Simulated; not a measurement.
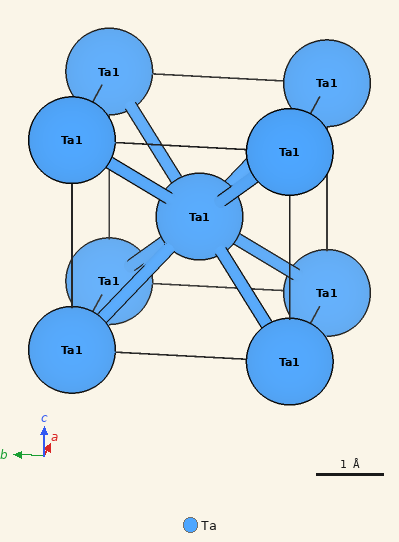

**Figure 1.** The input geometry of run 1 (ball-and-stick view of the cell 2 times as large as that of the calculation, set on its symmetry axes, seen at an oblique angle; atoms are numbered from 1 in the order of the input). Near neighbours in the crystal (not all of them lie inside the picture): Ta has 8 Ta at 2.87 Å.

## Two runs on Ta

System: Ta (1 atom in the cell).
Method of run 1: DFT LDA, scalar-relativistic, plane waves, PAW, no spin polarisation.

The structure derives from an entry of the Crystallography Open Database. Text and figures count atoms from 1; the logs count them from 0 in places.

Input, run 1:
```yaml
crystal:
  lattice:
    - [-1.65939482, 1.65939482, 1.65939482]
    - [1.65939482, -1.65939482, 1.65939482]
    - [1.65939482, 1.65939482, -1.65939482]
  atoms:
    - { symbol: Ta, position: [0.0, 0.0, 0.0] }
basis:
  ecutwfc: 420
kpoints:
  mp_grid: { grid: [18, 18, 18] }
  band_path:
    path:
      - [[0.0, 0.0, 0.0], [0.5, -0.5, 0.5], [0.0, 0.0, 0.5], [0.0, 0.0, 0.0], [0.25, 0.25, 0.25], [0.5, -0.5, 0.5]]
      - [[0.25, 0.25, 0.25], [0.0, 0.0, 0.5]]
    npoints: 14
hamiltonian:
  xc: lda
scf:
  occupations: { method: gaussian, width: 0.1 }
  n_extra_bands: 6
output:
  forces: true
  stress: true
  eigenvalues: true
  populations: true
  dos: { projected: true, de: 0.02, nscf_kmesh: { grid: [27, 27, 27] } }
  bader: true
```

Command:
```bash
dft run input.yaml --threads 1 --pin off --max-ram 2560MiB --backend cpu --events-out ev --progress --plain --runs-dir out
```

Hardware: 1 thread of Arm Neoverse V1, 24 GiB of memory available, shared host.

Output, shortened to warnings, some set-up lines, iterations and results (run 1):
```
Basis set: ecut = 420 eV, 369 PW (Γ)
Symmetry: 48 space group operations
k-points: 195 of 5832
Initial density: superposition of atomic densities (neutral atoms: chi_scale 0, normalization atom), corrected by the library's trained network
[...]
SCF iter   1: F=—  HF=-9682.575278 eV  |F-HF|=—  |Δ(HF+E_count)|=         —  Δρ=4.94e-3  dr2=3.40e-3  ethr=1.77e-3  ⟨swp⟩=5.2  Hψ=13754  notcnv=0  defer=20
SCF iter   2: F=—  HF=-9682.574142 eV  |F-HF|=—  |Δ(HF+E_count)|=   1.14e-3  Δρ=1.92e-3  dr2=2.50e-4  ethr=2.61e-5  ⟨swp⟩=1.4  Hψ=4320  notcnv=0  defer=20
SCF iter   3: F=—  HF=-9682.574155 eV  |F-HF|=—  |Δ(HF+E_count)|=   1.35e-5  Δρ=5.87e-4  dr2=2.21e-5  ethr=1.92e-6  ⟨swp⟩=1.0  Hψ=2189  notcnv=0  defer=20
SCF iter   4: F=—  HF=-9682.574156 eV  |F-HF|=—  |Δ(HF+E_count)|=   1.39e-6  Δρ=2.68e-5  dr2=4.79e-8  ethr=1.70e-7  ⟨swp⟩=1.0  Hψ=2189  notcnv=0  defer=20
SCF iter   5: F=-9682.574156 eV  HF=-9682.574156 eV  |F-HF|=7.42e-10  |Δ(HF+E_count)|=   2.70e-9  Δρ=3.95e-6  dr2=1.22e-9  ethr=3.69e-10  ⟨swp⟩=2.4  Hψ=3175  notcnv=0  …
SCF iter   6: F=-9682.574156 eV  HF=-9682.574156 eV  |F-HF|=1.27e-11  |Δ(HF+E_count)|=  4.73e-10  Δρ=5.22e-7  dr2=2.15e-11  ethr=9.38e-12  ⟨swp⟩=4.6  Hψ=9721  notcnv=0
SCF 1 converged in 6 iterations: F = -9682.574156 eV  dr2 = 2.15e-11
NSCF: frozen V_eff on 86 k-points
NSCF: frozen V_eff on 560 k-points
SCF converged after 6 iterations
Free energy (F): -9682.574156 eV
Harris-Foulkes:  -9682.574156 eV  (|F-HF|=1.27e-11)
Internal energy: -9682.567996 eV  (E = F + TS)
E sigma→0 (E₀):  -9682.571076 eV
Entropy (-TS):   -0.006160 eV (-6.160 meV/atom)
Fermi energy:    17.998339 eV
--- Per-component energies (eV) ---
  E_band       = -111.800941
  E_kinetic    = 365.683377
  E_local      = -562.435781  (includes V_loc(G=0)·N_el)
  E_nonlocal   = 20.466658
  E_hartree    = 193.062218
  E_xc         = -216.546471
  E_vxc        = -203.707170  (∫ρ·V_xc dr)
  E_paw        = -8148.802458  (= ΣΔE_a)
  E_vpaw       = -117.932573  (= ΣTr[D̂ρ^β])
  E_aug_tail   = 0.000127  (compensation charges beyond the density's cutoff)
  E_ewald      = -1334.254569
  E_core_change = 0.258903  (= ΣΔE_core)
  E_smearing   = -0.006160  (= −TS)
  E_closure    = 0.000000  (closes the sum)
  Σ components = -9682.574156   (vs F -9682.574156, Δ=0.00e0)
--- Forces (eV/Å), atoms counted from 1 ---
  atom   1  Ta    -0.00000000     0.00000000     0.00000000
  max |Σ_I F_I| component: 3.60e-32 eV/Å
--- Stress (GPa, compression-positive) ---
      -11.787081       0.000000      -0.000000
       -0.000000     -11.787081      -0.000000
        0.000000      -0.000000     -11.787081
  P = ⅓ Tr σ = -11.7871 GPa (-117.871 kbar)
--- Löwdin populations: 1 site ---
  site symbol       q [e]
     0     Ta     12.9195
  spilling = 0.006190 (of n_electrons = 13.000000)
--- Bader charges: 1 site ---
  site symbol  charge [e]  shift [e]
     0     Ta      0.0000     0.0000
  estimated error of the sums over rays = 2.2e-7 e
```

Run 2 used a changed input.

The two runs side by side:

| quantity | run 1 | run 2 |
| --- | --- | --- |
| outcome | converged | converged |
| free energy per atom (eV) | −9682.5742 | −9932.2544 |
| energy per atom, smearing taken to zero (eV) | −9682.5711 | −9932.2514 |
| gap on the mesh (eV) | 0.00 | 0.00 |
| pressure (GPa) | −11.79 | 0.00 |
| largest force (eV/Å) | 0.000 | 0.000 |
| SCF iterations | 6 | 6 |
| irreducible k-points | 195 | 195 |
| plane waves at Γ | 369 | 369 |
| wall time (shared host) | 18 s | 18 s |

Which change of the input explains these differences?

The change (lines with − go, lines with + come):
```diff
-  xc: lda
+  xc: pbe
```

The total energies belong to different methods, so their difference says nothing on which is more stable or more accurate. The pressure goes from −11.79 to 0.00 GPa. The functional changes from LDA to PBE. Along LDA, PBEsol, PBE and RPBE the binding weakens and the preferred volume grows, so the same cell is under more pressure with the later ones. The number of SCF iterations is the same.

Output, shortened to warnings, some set-up lines, iterations and results (run 2):
```
Basis set: ecut = 420 eV, 369 PW (Γ), exchange–correlation on 40×40×40 points (8 copies of the dense FFT grid, shifted against one another)
Symmetry: 48 space group operations
k-points: 195 of 5832
Initial density: superposition of atomic densities (neutral atoms: chi_scale 0, normalization atom), corrected by the library's trained network
[...]
SCF iter   1: F=—  HF=-9932.254545 eV  |F-HF|=—  |Δ(HF+E_count)|=         —  Δρ=2.10e-3  dr2=2.24e-4  ethr=1.77e-3  ⟨swp⟩=5.2  Hψ=13707  notcnv=0  defer=20
SCF iter   2: F=—  HF=-9932.254347 eV  |F-HF|=—  |Δ(HF+E_count)|=   1.98e-4  Δρ=1.01e-3  dr2=6.23e-5  ethr=1.73e-6  ⟨swp⟩=2.2  Hψ=5089  notcnv=0  defer=20
SCF iter   3: F=—  HF=-9932.254411 eV  |F-HF|=—  |Δ(HF+E_count)|=   6.44e-5  Δρ=3.72e-4  dr2=7.10e-6  ethr=4.80e-7  ⟨swp⟩=1.5  Hψ=2489  notcnv=0  defer=20
SCF iter   4: F=—  HF=-9932.254421 eV  |F-HF|=—  |Δ(HF+E_count)|=   9.73e-6  Δρ=3.56e-5  dr2=1.06e-7  ethr=5.46e-8  ⟨swp⟩=2.3  Hψ=2695  notcnv=0  defer=20
SCF iter   5: F=-9932.254421 eV  HF=-9932.254421 eV  |F-HF|=1.24e-8  |Δ(HF+E_count)|=   3.27e-8  Δρ=1.55e-5  dr2=2.35e-8  ethr=8.15e-10  ⟨swp⟩=1.3  Hψ=2402  notcnv=0  defer=20
SCF iter   6: F=-9932.254421 eV  HF=-9932.254421 eV  |F-HF|=1.07e-10  |Δ(HF+E_count)|=   9.55e-9  Δρ=1.37e-6  dr2=2.13e-10  ethr=1.81e-10  ⟨swp⟩=4.8  Hψ=9978  notcnv=0
SCF 1 converged in 6 iterations: F = -9932.254421 eV  dr2 = 2.13e-10
NSCF: frozen V_eff on 86 k-points
NSCF: frozen V_eff on 560 k-points
SCF converged after 6 iterations
Free energy (F): -9932.254421 eV
Harris-Foulkes:  -9932.254421 eV  (|F-HF|=1.07e-10)
Internal energy: -9932.248337 eV  (E = F + TS)
E sigma→0 (E₀):  -9932.251379 eV
Entropy (-TS):   -0.006084 eV (-6.084 meV/atom)
Fermi energy:    18.343528 eV
--- Per-component energies (eV) ---
  E_band       = -107.454098
  E_kinetic    = 365.633652
  E_local      = -555.852951  (includes V_loc(G=0)·N_el)
  E_nonlocal   = 14.740577
  E_hartree    = 192.435930
  E_xc         = -218.348995
  E_vxc        = -203.901614  (∫ρ·V_xc dr)
  E_paw        = -8396.602115  (= ΣΔE_a)
  E_vpaw       = -112.945494  (= ΣTr[D̂ρ^β])
  E_aug_tail   = 0.000133  (compensation charges beyond the density's cutoff)
  E_ewald      = -1334.254569
  E_smearing   = -0.006084  (= −TS)
  E_closure    = -0.000000  (closes the sum)
  Σ components = -9932.254421   (vs F -9932.254421, Δ=0.00e0)
--- Forces (eV/Å), atoms counted from 1 ---
  atom   1  Ta    -0.00000000     0.00000000     0.00000000
  max |Σ_I F_I| component: 1.07e-31 eV/Å
--- Stress (GPa, compression-positive) ---
        0.003344       0.000000       0.000000
       -0.000000       0.003344      -0.000000
       -0.000000       0.000000       0.003344
  P = ⅓ Tr σ = 0.0033 GPa (0.033 kbar)
--- Löwdin populations: 1 site ---
  site symbol       q [e]
     0     Ta     12.9104
  spilling = 0.006889 (of n_electrons = 13.000000)
--- Bader charges: 1 site ---
  site symbol  charge [e]  shift [e]
     0     Ta      0.0000     0.0000
  estimated error of the sums over rays = 3.1e-7 e
```

For both runs: Spin–orbit coupling is left out, which matters for Ta. For run 1: The cell is under a tension of 11.8 GPa at this level, so it is not at its volume of zero pressure.
